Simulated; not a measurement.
## Electronic structure of GeTe in real space

Input file:

```
crystal:
  lattice:
    - [2.111804045, 1.2192506339, 3.7094323355]
    - [-2.111804045, 1.2192506339, 3.7094323355]
    - [0.0, -2.4385012677, 3.7094323355]
  atoms:
    - { symbol: Ge, position: [0.00777681, 0.00777681, 0.00777681] }
    - { symbol: Te, position: [0.47122319, 0.47122319, 0.47122319] }
kpoints:
  mp_grid: { grid: [9, 9, 9] }
scf:
  occupations: { method: fermi_dirac, width: 0.03 }
hamiltonian:
  xc: pbesol
  pseudopotentials: { kind: paw }
output:
  forces: true
  stress: true
  eigenvalues: true
  efg: { contact_densities: true }
  write_density: true
  write_potential: true
  elf: true
  volumetric_format: npy
```

Command:

```sh
dft run input.yaml --threads 1 --pin off --max-ram 2048MiB --backend cpu --events-out ev --progress --plain --runs-dir out
```

Below, planes, directions and counts refer to the conventional cell (a = 4.22 Å, b = 4.22 Å, c = 11.13 Å, α = 90.00°, β = 90.00°, γ = 120.00°).

Space group R3m; a structure from a database of computed crystals, not necessarily the ambient phase; computed pressure about −3 GPa in this cell.

All numbers below come from an electronic-structure code, DFT, PBEsol, PAW with the program's default frozen-core files, scalar-relativistic.

Core electrons are frozen (PAW), and the valence fields are smoothed inside the atomic spheres.

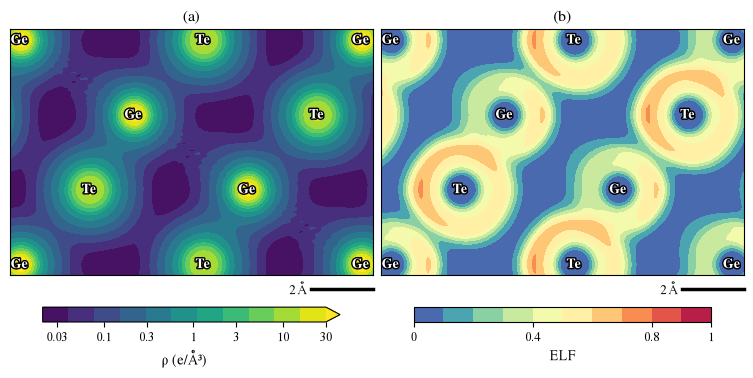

Figure 1. (a) valence pseudo-density; (b) ELF on the (110) plane of the conventional cell.

### Describe what can be read from this map.

The plane passes through Ge and Te nuclei.
Ge–Te (2.84 Å): the density is about 0.34 e/Å³ at the midpoint; the ELF peaks at about 0.65 in the valence shell of Te, 1.3 Å from its nucleus, and is about 0.65 at the midpoint.
Between the atoms the lowest density in this plane is 0.02 e/Å³.

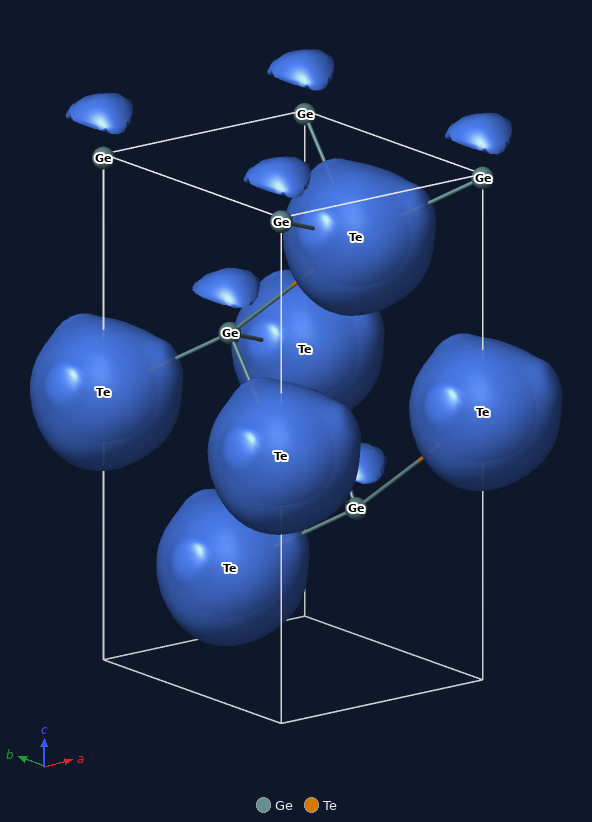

Figure 2. Isosurface of the electron localisation function at 0.55 (blue), seen at an oblique angle. Only the valence region is drawn (cores and ρ < 0.01 e/Å³ removed). Sticks mark near contacts.

### Where are the electrons localised?

At this value the surface marks out three regions on Te in which the atom's valence shell and bonds are merged and three lobes on Ge, pointing away from the bonds (lone pairs), counted in one cell of 6 atoms. Regions shared between cells count once.

Cost: the run behind this (2 atoms in its input) took 9.9 s of wall time on one thread of Intel Xeon Platinum 8488C (Sapphire Rapids), with a peak memory of 0.48 GiB. The host was shared, and the program was a development build.
